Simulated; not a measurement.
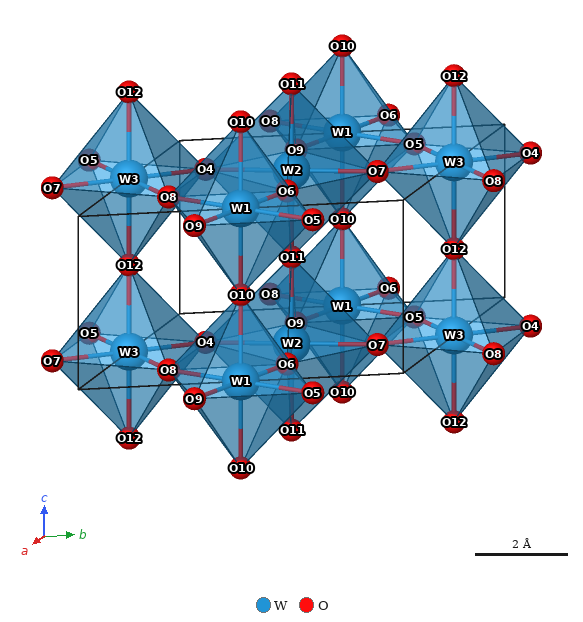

Fig. 1: The input geometry of run 1 (polyhedral view of the cell of the calculation, seen slightly off an axis; polyhedra are completed across the faces of the cell; atoms are numbered from 1 in the order of the input). An atom can appear more than once, as a periodic image.

## Two runs on WO$_{3}$

System: WO$_{3}$ (P2/m, 12 atoms in the cell).
Method of run 1: Kohn-Sham DFT of a periodic cell, PBE, built-in PAW, no spin polarisation.

The structure derives from an entry of the Crystallography Open Database. Text and figures count atoms from 1; the logs count them from 0 in places.

## The input, run 1
```yaml
crystal:
  lattice:
    - [7.298, 0.03649, 0.0]
    - [-3.617398733, 6.3020083968, 0.0]
    - [0.0, 0.0, 3.899]
  atoms:
    - { symbol: W, position: [0.0, 0.5, 0.0] }
    - { symbol: W, position: [0.5, 0.5, 0.0] }
    - { symbol: W, position: [0.5, 0.0, 0.0] }
    - { symbol: O, position: [0.424, 0.212, 0.0] }
    - { symbol: O, position: [0.212, 0.788, 0.0] }
    - { symbol: O, position: [0.788, 0.576, 0.0] }
    - { symbol: O, position: [0.576, 0.788, 0.0] }
    - { symbol: O, position: [0.788, 0.212, 0.0] }
    - { symbol: O, position: [0.212, 0.424, 0.0] }
    - { symbol: O, position: [0.0, 0.5, 0.5] }
    - { symbol: O, position: [0.5, 0.5, 0.5] }
    - { symbol: O, position: [0.5, 0.0, 0.5] }
hamiltonian:
  xc: pbe
  pseudopotentials: { kind: paw }
kpoints:
  mp_grid: { grid: [3, 3, 5] }
scf:
  occupations: { method: fermi_dirac, width: 0.05 }
output:
  forces: true
  stress: true
  eigenvalues: true
```

Command:
```bash
dft run input.yaml --threads 4 --pin off --max-ram 11264MiB --backend cpu --events-out ev --progress --plain --runs-dir out
```

Hardware: 4 threads of Intel Xeon (Granite Rapids), 32 GiB of memory available, shared host.

## Output, shortened to warnings, some set-up lines, iterations and results (run 1)
```
Basis set: ecut = 420 eV, 3501 PW (Γ), exchange–correlation on 100×100×54 points (8 copies of the dense FFT grid, shifted against one another)
Symmetry: 4 space group operations
k-points: 15 of 45
Initial density: superposition of atomic densities (neutral atoms: chi_scale 0, normalization atom), corrected by the library's trained network
[...]
SCF iter   1: F=—  HF=-36264.440271 eV  |F-HF|=—  |Δ(HF+E_count)|=         —  Δρ=3.00e-3  dr2=7.50e-3  ethr=1.77e-3  ⟨swp⟩=6.1  Hψ=3479  notcnv=0  defer=9
SCF iter   2: F=—  HF=-36264.441513 eV  |F-HF|=—  |Δ(HF+E_count)|=   1.24e-3  Δρ=1.58e-3  dr2=1.63e-3  ethr=7.81e-6  ⟨swp⟩=2.1  Hψ=1727  notcnv=0  defer=37
SCF iter   3: F=—  HF=-36264.441881 eV  |F-HF|=—  |Δ(HF+E_count)|=   3.68e-4  Δρ=7.91e-4  dr2=4.35e-4  ethr=1.70e-6  ⟨swp⟩=2.0  Hψ=1304  notcnv=0
SCF iter   4: F=—  HF=-36264.442094 eV  |F-HF|=—  |Δ(HF+E_count)|=   2.13e-4  Δρ=9.65e-5  dr2=1.70e-5  ethr=4.53e-7  ⟨swp⟩=2.0  Hψ=1197  notcnv=0
SCF iter   5: F=—  HF=-36264.441131 eV  |F-HF|=—  |Δ(HF+E_count)|=   9.62e-4  Δρ=4.91e-5  dr2=5.53e-6  ethr=1.77e-8  ⟨swp⟩=2.2  Hψ=1436  notcnv=0
SCF iter   6: F=—  HF=-36264.441135 eV  |F-HF|=—  |Δ(HF+E_count)|=   3.18e-6  Δρ=4.11e-5  dr2=3.45e-6  ethr=5.76e-9  ⟨swp⟩=2.0  Hψ=1385  notcnv=0
SCF iter   7: F=—  HF=-36264.441134 eV  |F-HF|=—  |Δ(HF+E_count)|=   2.84e-7  Δρ=1.43e-5  dr2=2.81e-7  ethr=3.59e-9  ⟨swp⟩=2.0  Hψ=1323  notcnv=0
SCF iter   8: F=-36264.441134 eV  HF=-36264.441134 eV  |F-HF|=4.48e-8  |Δ(HF+E_count)|=   8.20e-8  Δρ=6.06e-6  dr2=7.76e-8  ethr=1.04e-10  ⟨swp⟩=5.8  Hψ=3391  notcnv=0
SCF 1 converged in 8 iterations: F = -36264.441134 eV  dr2 = 7.76e-8
SCF converged after 8 iterations
Free energy (F): -36264.441134 eV
Harris-Foulkes:  -36264.441134 eV  (|F-HF|=4.48e-8)
Internal energy: -36264.440945 eV  (E = F + TS)
E sigma→0 (E₀):  -36264.441040 eV
Entropy (-TS):   -0.000189 eV (-0.016 meV/atom)
Fermi energy:    5.291721 eV
--- Per-component energies (eV) ---
  E_band       = -1158.615779
  E_kinetic    = 2911.106052
  E_local      = -10050.819690  (includes V_loc(G=0)·N_el)
  E_nonlocal   = 422.738807
  E_hartree    = 3900.308193
  E_xc         = -1456.077675
  E_vxc        = -1551.281161  (∫ρ·V_xc dr)
  E_paw        = -27106.346825  (= ΣΔE_a)
  E_vpaw       = -690.989946  (= ΣTr[D̂ρ^β])
  E_aug_tail   = 0.022054  (compensation charges beyond the density's cutoff)
  E_ewald      = -4885.371861
  E_smearing   = -0.000189  (= −TS)
  E_closure    = -0.000000  (closes the sum)
  Σ components = -36264.441134   (vs F -36264.441134, Δ=0.00e0)
--- Forces (eV/Å), atoms counted from 1 ---
  atom   1  W      0.00000000     0.00000000     0.00000000
  atom   2  W      0.00000000     0.00000000     0.00000000
  atom   3  W      0.00000000     0.00000000     0.00000000
  atom   4  O     -0.16905953     0.04801598     0.00000000
  atom   5  O      0.02438277     0.12020930     0.00000000
  atom   6  O     -0.24217183     0.07786251     0.00000000
  atom   7  O      0.16905953    -0.04801598     0.00000000
  atom   8  O     -0.02438277    -0.12020930     0.00000000
  atom   9  O      0.24217183    -0.07786251     0.00000000
  atom  10  O      0.00000000     0.00000000     0.00000000
  atom  11  O      0.00000000     0.00000000     0.00000000
  atom  12  O      0.00000000     0.00000000     0.00000000
  max |Σ_I F_I| component: 2.78e-17 eV/Å
--- Stress (GPa, compression-positive) ---
        9.357858      -1.830685       0.000000
       -1.830685       9.364327       0.000000
        0.000000       0.000000      -8.847567
  P = ⅓ Tr σ = 3.2915 GPa (32.915 kbar)
```

For run 2 the input was changed thus:
```diff
-    - [7.298, 0.03649, 0.0]
-    - [-3.617398733, 6.3020083968, 0.0]
+    - [7.298, 0.07298, 0.0]
+    - [-3.585797466, 6.2837633968, 0.0]
```

Predict how the results change.

With the same functional and potentials, run 2 lies 2.6 meV per atom higher. The largest force goes from 0.254 to 0.490 eV/Å. The SCF takes 9 iterations against 8. The plane waves at Γ go from 3501 to 3503.

## Output, shortened to warnings, some set-up lines, iterations and results (run 2)
```
Basis set: ecut = 420 eV, 3503 PW (Γ), exchange–correlation on 100×100×54 points (8 copies of the dense FFT grid, shifted against one another)
Symmetry: 4 space group operations
k-points: 15 of 45
Initial density: superposition of atomic densities (neutral atoms: chi_scale 0, normalization atom), corrected by the library's trained network
[...]
SCF iter   1: F=—  HF=-36264.409059 eV  |F-HF|=—  |Δ(HF+E_count)|=         —  Δρ=3.04e-3  dr2=8.04e-3  ethr=1.77e-3  ⟨swp⟩=6.0  Hψ=3412  notcnv=0  defer=8
SCF iter   2: F=—  HF=-36264.410071 eV  |F-HF|=—  |Δ(HF+E_count)|=   1.01e-3  Δρ=1.61e-3  dr2=1.72e-3  ethr=8.38e-6  ⟨swp⟩=2.1  Hψ=1720  notcnv=0  defer=39
SCF iter   3: F=—  HF=-36264.410427 eV  |F-HF|=—  |Δ(HF+E_count)|=   3.57e-4  Δρ=8.00e-4  dr2=4.82e-4  ethr=1.79e-6  ⟨swp⟩=2.0  Hψ=1324  notcnv=0
SCF iter   4: F=—  HF=-36264.410611 eV  |F-HF|=—  |Δ(HF+E_count)|=   1.84e-4  Δρ=1.11e-4  dr2=1.79e-5  ethr=5.02e-7  ⟨swp⟩=2.0  Hψ=1206  notcnv=0
SCF iter   5: F=—  HF=-36264.409652 eV  |F-HF|=—  |Δ(HF+E_count)|=   9.60e-4  Δρ=5.56e-5  dr2=6.81e-6  ethr=1.87e-8  ⟨swp⟩=2.2  Hψ=1441  notcnv=0
SCF iter   6: F=—  HF=-36264.409657 eV  |F-HF|=—  |Δ(HF+E_count)|=   5.55e-6  Δρ=5.92e-5  dr2=6.66e-6  ethr=7.10e-9  ⟨swp⟩=2.0  Hψ=1395  notcnv=0
SCF iter   7: F=—  HF=-36264.409656 eV  |F-HF|=—  |Δ(HF+E_count)|=   7.72e-7  Δρ=1.29e-5  dr2=2.50e-7  ethr=6.94e-9  ⟨swp⟩=2.0  Hψ=1312  notcnv=0
SCF iter   8: F=—  HF=-36264.409656 eV  |F-HF|=—  |Δ(HF+E_count)|=   1.50e-7  Δρ=7.80e-6  dr2=1.04e-7  ethr=1.04e-10  ⟨swp⟩=5.9  Hψ=3523  notcnv=0
SCF iter   9: F=-36264.409656 eV  HF=-36264.409656 eV  |F-HF|=1.45e-8  |Δ(HF+E_count)|=   4.16e-9  Δρ=3.76e-6  dr2=2.00e-8  ethr=1.04e-10  ⟨swp⟩=5.1  Hψ=2876  notcnv=0
SCF 1 converged in 9 iterations: F = -36264.409656 eV  dr2 = 2.00e-8
SCF converged after 9 iterations
Free energy (F): -36264.409656 eV
Harris-Foulkes:  -36264.409656 eV  (|F-HF|=1.45e-8)
Internal energy: -36264.409437 eV  (E = F + TS)
E sigma→0 (E₀):  -36264.409547 eV
Entropy (-TS):   -0.000220 eV (-0.018 meV/atom)
Fermi energy:    5.297174 eV
--- Per-component energies (eV) ---
  E_band       = -1158.568101
  E_kinetic    = 2911.177033
  E_local      = -10051.084410  (includes V_loc(G=0)·N_el)
  E_nonlocal   = 422.762218
  E_hartree    = 3900.431228
  E_xc         = -1456.087276
  E_vxc        = -1551.293288  (∫ρ·V_xc dr)
  E_paw        = -27106.361546  (= ΣΔE_a)
  E_vpaw       = -691.006702  (= ΣTr[D̂ρ^β])
  E_aug_tail   = 0.022064  (compensation charges beyond the density's cutoff)
  E_ewald      = -4885.268748
  E_smearing   = -0.000220  (= −TS)
  E_closure    = -0.000000  (closes the sum)
  Σ components = -36264.409656   (vs F -36264.409656, Δ=0.00e0)
--- Forces (eV/Å), atoms counted from 1 ---
  atom   1  W     -0.00000000     0.00000000     0.00000000
  atom   2  W     -0.00000000    -0.00000000     0.00000000
  atom   3  W     -0.00000000     0.00000000     0.00000000
  atom   4  O     -0.28195654     0.14043957     0.00000000
  atom   5  O      0.10589482     0.19649292     0.00000000
  atom   6  O     -0.48370290     0.07901906    -0.00000000
  atom   7  O      0.28195654    -0.14043957    -0.00000000
  atom   8  O     -0.10589482    -0.19649292    -0.00000000
  atom   9  O      0.48370290    -0.07901906     0.00000000
  atom  10  O      0.00000000     0.00000000     0.00000000
  atom  11  O      0.00000000     0.00000000     0.00000000
  atom  12  O      0.00000000     0.00000000     0.00000000
  max |Σ_I F_I| component: 5.55e-17 eV/Å
--- Stress (GPa, compression-positive) ---
        9.440071      -3.661871       0.000000
       -3.661871       9.467957       0.000000
        0.000000       0.000000      -8.843741
  P = ⅓ Tr σ = 3.3548 GPa (33.548 kbar)
```

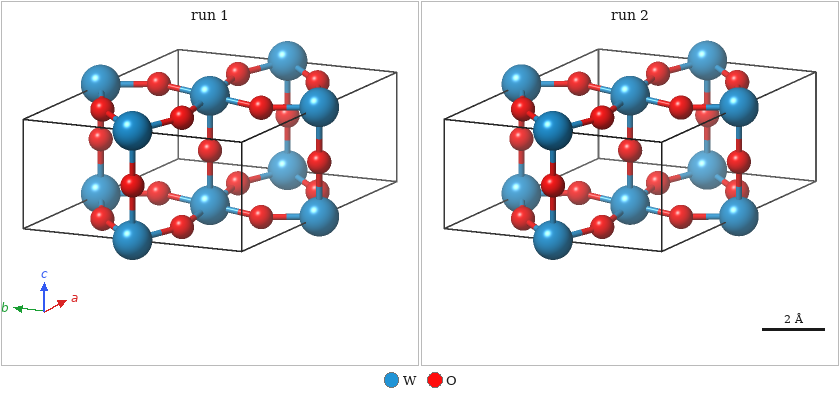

Fig. 2: The two input geometries at one scale (ball-and-stick view of the cell of the calculation, seen at an oblique angle). No atom moves by more than 0.005 Å relative to the cell. The drawn cell changes at constant volume: a stays at 7.298 Å, b 7.266 → 7.235 Å (−0.4 %), c stays at 3.899 Å, γ 119.6° → 119.1°. Among the contacts that change: O–W 1.896 → 1.906 Å, O–W 1.877 → 1.868 Å.

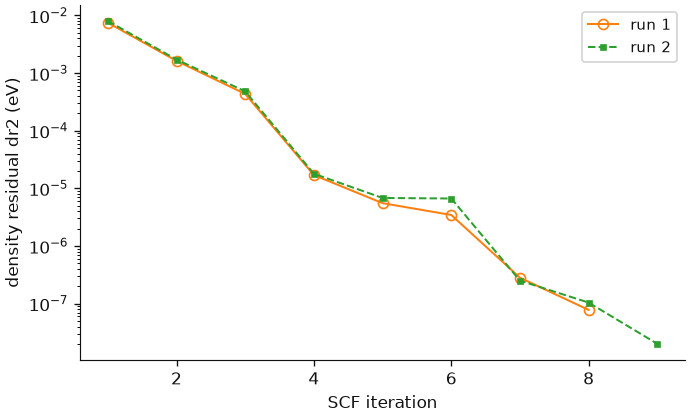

Fig. 3: Convergence of the two runs: density residual dr2 against the SCF iteration. Run 1 takes 8 iterations in all, and run 2 takes 9.

## The two runs side by side

| quantity | run 1 | run 2 |
| --- | --- | --- |
| outcome | converged | converged |
| free energy per atom (eV) | −3022.0368 | −3022.0341 |
| gap on the mesh (eV) | 0.69 | 0.66 |
| pressure (GPa) | 3.29 | 3.35 |
| largest force (eV/Å) | 0.254 | 0.490 |
| SCF iterations | 8 | 9 |
| irreducible k-points | 15 | 15 |
| plane waves at Γ | 3501 | 3503 |

For both runs: Spin–orbit coupling is left out, which matters for W.

Cost: of two timed runs behind this (PBE single point; inputs of 12 atoms), the shorter needed 0.95 s of wall time and the longer 2.1 s, on 4 threads of AMD EPYC 9R45 (Zen 5) or Intel Xeon 6975P-C (Granite Rapids). The machines were shared, so the times are rough. The program was a development build.
